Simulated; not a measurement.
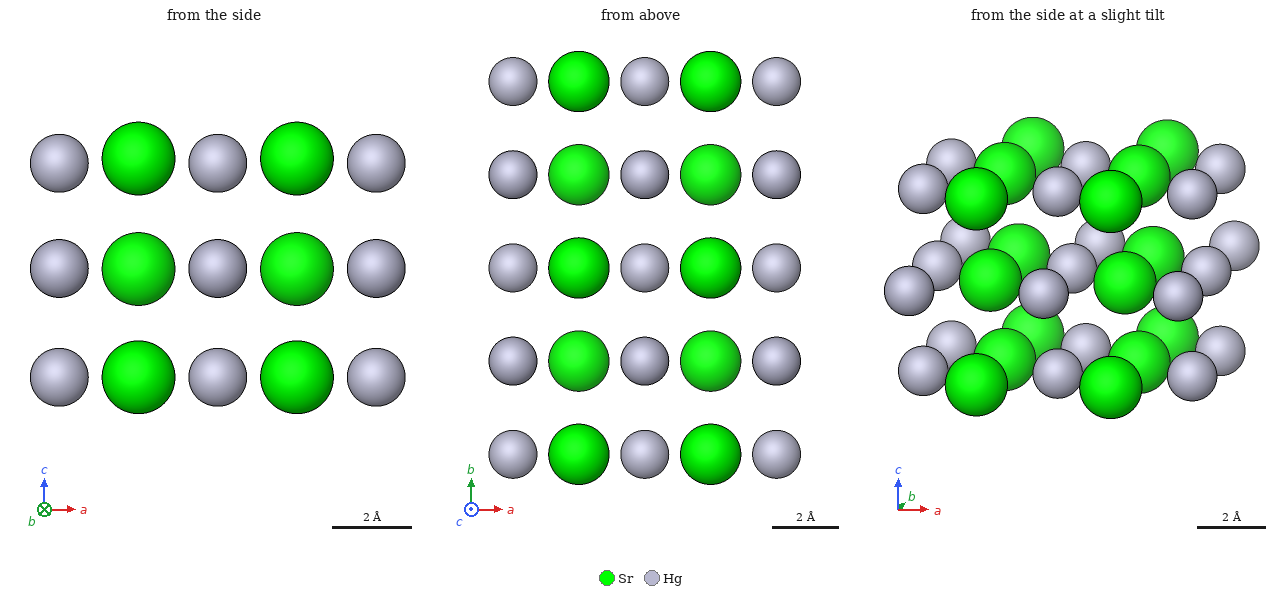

A spheres-only picture of a periodic slab, seen from the side, from above and from the side at a slight tilt. The surface normal points up in side views; the vacuum is left out. 2×2 cells are drawn in the plane, with atoms at the edges repeated.

The cell holds 3 Sr, 3 Hg. The slab was cut from bulk SrHg (Pm-3m).

Question: Which atoms form the outer planes?

Answer: The top face ends in Hg and Sr, the bottom face in Hg and Sr. The two faces are alike.

Question: How far apart are the outermost atoms along the normal?

Answer: About 6 Å from the lowest to the highest atom.

Question: How are the atomic planes stacked?

Answer: Three planes: SrHg / SrHg / SrHg.

Question: Along which plane was the crystal cut?

Answer: (1 1 0).

Computational set-up: DFT PBE, scalar-relativistic, plane waves, PAW, plane waves up to 420 eV, a 7×5×1 grid in reciprocal space, Gaussian smearing of 0.1 eV, no spin polarisation.

Question: State the work functions.

Answer: 2.83 eV at the top and 2.88 eV at the bottom.

The model was built from a structure based on an entry of the Crystallography Open Database, from which, or from its relaxed cell, a slab was cut. The atoms were relaxed in a fixed cell with DFT PBE, scalar-relativistic, plane waves, PAW, but for two held in place.

A run of the PBE relaxation behind this (6 atoms in its input) took 40 s of wall time on one thread (processor not recorded). The program was a development build.
